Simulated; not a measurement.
## C$_{20}$H: single-point calculation (part 1 of 2)

System: C$_{20}$H (slab, 42 atoms in the cell).
Method: DFT LDA, scalar-relativistic, plane waves, PAW, PAW set soft_1, no spin polarisation.

The structure derives from an entry of the Crystallography Open Database. Figures and captions count atoms from 1; the log counts them from 0 in places.

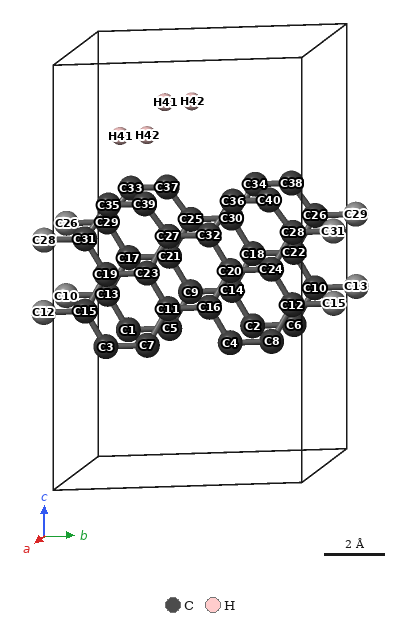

Fig. 1: The structure (ball-and-stick view of the cell of the calculation, with the vacuum cut short, seen slightly off an axis; neighbours outside the cell are drawn fainter; atoms are numbered from 1 in the order of the input). An atom can appear more than once, as a periodic image.

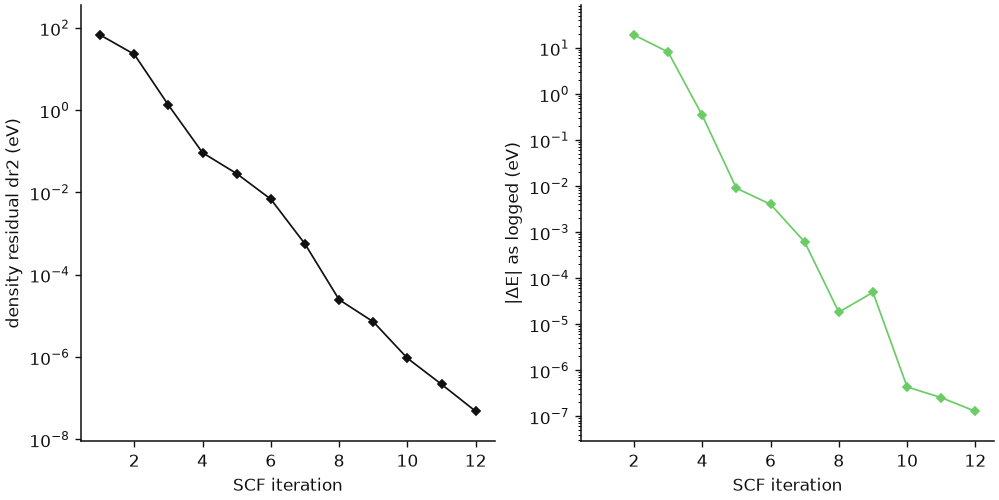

Fig. 2: Convergence of the self-consistent field: density residual dr2 and size of the energy change against the SCF iteration. The residual falls at every step.

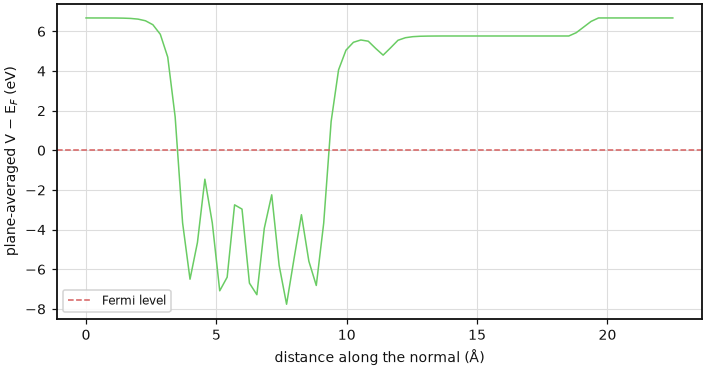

Fig. 3: Plane average of the electrostatic potential energy of an electron across the cell, from the Fermi level. The vacuum level lies 5.77 eV above the Fermi level on the upper side and 6.68 eV on the lower.

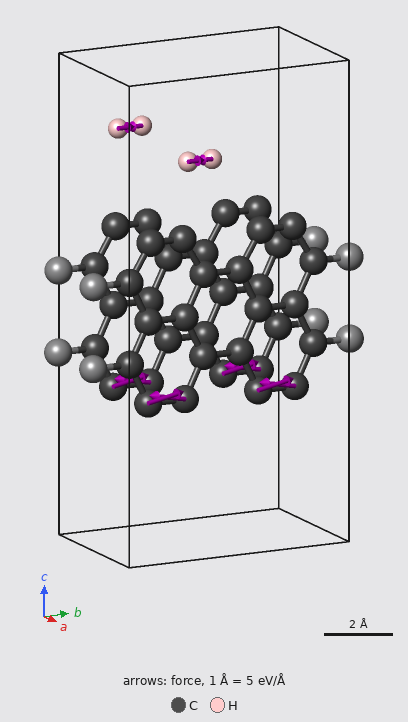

Fig. 4: Forces on the atoms as pink arrows (ball-and-stick view of the cell of the calculation, with the vacuum cut short, seen slightly off an axis; neighbours outside the cell are drawn fainter); the smallest are left out. The largest act on C1, C2, C3, C4, C5, C6 and 2 more (6.98 eV/Å); H41 (3.17 eV/Å); H42 (3.16 eV/Å). Atoms are counted from 1 in the order of the input and aren't labelled in the picture. The geometry is not a stationary point of this energy.

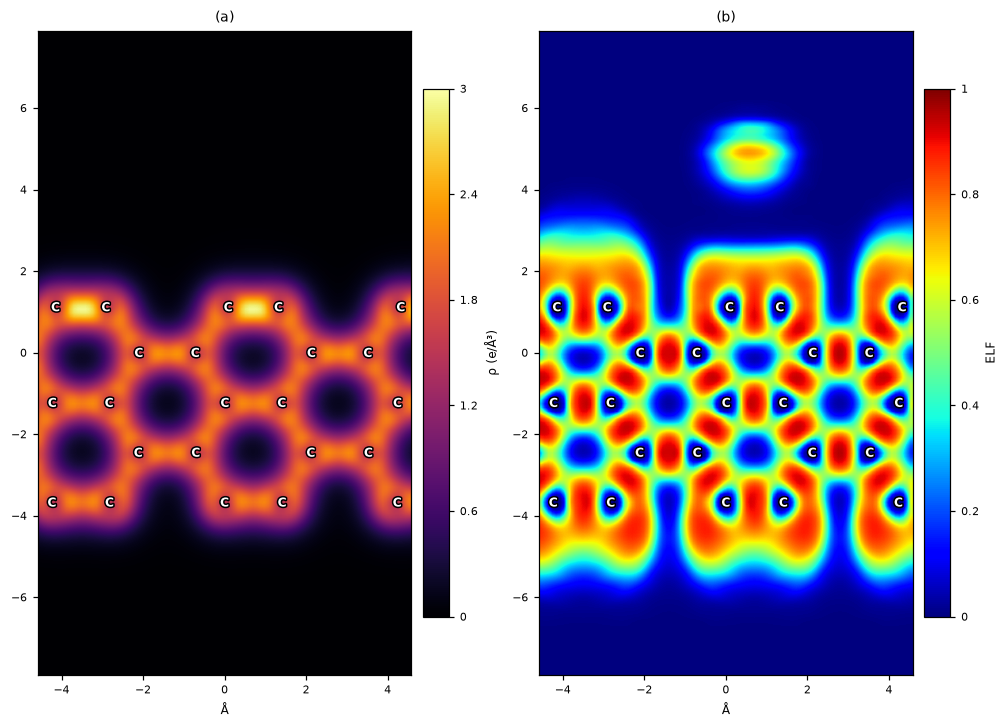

Fig. 5: (a) valence electron density; (b) ELF on the (100) plane of the calculation cell, a cut from vacuum to vacuum. The section cuts through C sites. C–C (1.23 Å): ρ is about 2.9 e/Å³ halfway, a local maximum along the line; the ELF peaks at about 0.90 between the atoms (inside overlapping PAW spheres, so only a guide); a double or triple bond. C–C (1.41 Å): ρ at the midpoint is about 2.1 e/Å³, a local maximum along the line; the ELF peaks at about 0.90 between the atoms, as expected for localised, shared-pair bonding. The density dies away to nearly zero in the vacuum. The plotted fields are those of the smooth pseudo-waves, so they aren't physical inside the PAW spheres.

These pictures come from the run below.

### Input
```yaml
crystal:
  lattice:
    - [7.2015518731, 0.0, 0.0]
    - [-3.3194130427, 7.7907812636, 0.0]
    - [0.0, 0.0, 22.791683225]
  atoms:
    - { symbol: C, position: [0.250112901, 0.1667043003, 0.1755026147] }
    - { symbol: C, position: [0.250112901, 0.6667043003, 0.1755026147] }
    - { symbol: C, position: [0.7501129009, 0.1667043003, 0.1755026147] }
    - { symbol: C, position: [0.7501129009, 0.6667043003, 0.1755026147] }
    - { symbol: C, position: [0.249887099, 0.3332956997, 0.1755026147] }
    - { symbol: C, position: [0.249887099, 0.8332956997, 0.1755026147] }
    - { symbol: C, position: [0.749887099, 0.3332956997, 0.1755026147] }
    - { symbol: C, position: [0.749887099, 0.8332956997, 0.1755026147] }
    - { symbol: C, position: [0.250112901, 0.4167043003, 0.2291325538] }
    - { symbol: C, position: [0.250112901, 0.9167043003, 0.2291325538] }
    - { symbol: C, position: [0.7501129009, 0.4167043003, 0.2291325538] }
    - { symbol: C, position: [0.7501129009, 0.9167043003, 0.2291325538] }
    - { symbol: C, position: [0.249887099, 0.0832956997, 0.2291325538] }
    - { symbol: C, position: [0.2498870991, 0.5832956997, 0.2291325538] }
    - { symbol: C, position: [0.749887099, 0.0832956997, 0.2291325538] }
    - { symbol: C, position: [0.749887099, 0.5832956997, 0.2291325538] }
    - { symbol: C, position: [0.2500458055, 0.1676520614, 0.2827258575] }
    - { symbol: C, position: [0.2500458055, 0.6676520614, 0.2827258575] }
    - { symbol: C, position: [0.7500458055, 0.1676520614, 0.2827258575] }
    - { symbol: C, position: [0.7500458055, 0.6676520614, 0.2827258575] }
    - { symbol: C, position: [0.2499541945, 0.3323479386, 0.2827258575] }
    - { symbol: C, position: [0.2499541945, 0.8323479386, 0.2827258575] }
    - { symbol: C, position: [0.7499541945, 0.3323479386, 0.2827258575] }
    - { symbol: C, position: [0.7499541945, 0.8323479386, 0.2827258575] }
    - { symbol: C, position: [0.2500622594, 0.4183368654, 0.3365410697] }
    - { symbol: C, position: [0.2500622594, 0.9183368654, 0.3365410697] }
    - { symbol: C, position: [0.7500622594, 0.4183368654, 0.3365410697] }
    - { symbol: C, position: [0.7500622594, 0.9183368654, 0.3365410697] }
    - { symbol: C, position: [0.2499377406, 0.0816631346, 0.3365410697] }
    - { symbol: C, position: [0.2499377406, 0.5816631346, 0.3365410697] }
    - { symbol: C, position: [0.7499377406, 0.0816631346, 0.3365410697] }
    - { symbol: C, position: [0.7499377406, 0.5816631346, 0.3365410697] }
    - { symbol: C, position: [0.2501903787, 0.1771682769, 0.3857408485] }
    - { symbol: C, position: [0.2501903787, 0.6771682769, 0.3857408485] }
    - { symbol: C, position: [0.7501903787, 0.1771682769, 0.3857408485] }
    - { symbol: C, position: [0.7501903787, 0.6771682769, 0.3857408485] }
    - { symbol: C, position: [0.2498096213, 0.3228317231, 0.3857408485] }
    - { symbol: C, position: [0.2498096213, 0.8228317231, 0.3857408485] }
    - { symbol: C, position: [0.7498096213, 0.3228317231, 0.3857408485] }
    - { symbol: C, position: [0.7498096213, 0.8228317231, 0.3857408485] }
    - { symbol: H, position: [0.9998096213, 0.2685715476, 0.499817548] }
    - { symbol: H, position: [0.9998096213, 0.3770918985, 0.499817548] }
basis:
  ecutwfc: 420
kpoints:
  mp_grid: { grid: [4, 4, 1] }
hamiltonian:
  xc: lda
  pseudopotentials: { kind: paw, paw: { folder: soft_1 } }
scf:
  occupations: { method: gaussian, width: 0.05 }
output:
  forces: true
  eigenvalues: true
  write_density: true
  write_potential: true
  elf: true
  volumetric_format: npy
efield:
  axis: 3
  dipole_correction: true
  ramp_width: 0.04
```

Launch command:
```bash
dft run input.yaml --threads 4 --pin off --max-ram 12288MiB --backend cpu --events-out ev --progress --plain --runs-dir out
```

### The program's output
```
Warning: [file] the record states the generating functional pbe (its physics header spells it `PBE`), which answers neither for hamiltonian.xc's functional nor for the lda family's — results may be inconsistent (PPs are generated against a specific XC)
Warning: [file] the record states the generating functional pbe (its physics header spells it `PBE`), which answers neither for hamiltonian.xc's functional nor for the lda family's — results may be inconsistent (PPs are generated against a specific XC)
Engine: dft, aarch64-unknown-linux-gnu
Pseudopotentials: kind: paw
Pseudopotential: C, paw, valence charge 4, recommended cutoff 420 eV (normal), [file]
Pseudopotential: H, paw, valence charge 1, recommended cutoff 420 eV (normal), [file]
Functional definition: SPW92
  exchange = slater_x
  correlation = pw_c
Crystal: 42 atoms, lattice volume = 1278.744 Å³
Basis set: ecut = 420 eV, 24933 PW (Γ)
Bands: 123, of which v1, the nominal top of the filled ones, is band 81 counted from 1 (80 counted from 0)
Symmetry: 1 space group operations
Space group: P1 (ITA 1), of the structure as read, at distance tolerance 1.1e-4 Å
k-points: 10 of 16 (time reversal used)
Non-local potential: C, projectors of the file, l = 0: 2, l = 1: 2, l = 2: 1
Non-local potential: H, projectors of the file, l = 0: 2, l = 1: 1
PAW form: soft (Blöchl's): semilocal exchange-correlation on the pseudo side does not see the compensation charge
PAW frozen core: C, regenerated for the run's functional, and the local potential with it (the file was generated under x = pbe(κ = 0.804, μ = 0.2195149727645171), c = pbe(β = 0.06672455060314922))
PAW one-centre angular grid: C, 110 points (default); XC on 64 Gauss nodes
PAW one-centre angular grid: H, 110 points (default); XC on 64 Gauss nodes
Initial wavefunctions: pseudopotential atomic-orbital guess
Functional: x = slater, c = lda
```

Cost: the LDA single point behind this (42 atoms in its input) took 1.9 min on 4 threads of Arm Neoverse N1, with a peak memory of 3.3 GiB. The host was shared with other jobs. The program was a development build.
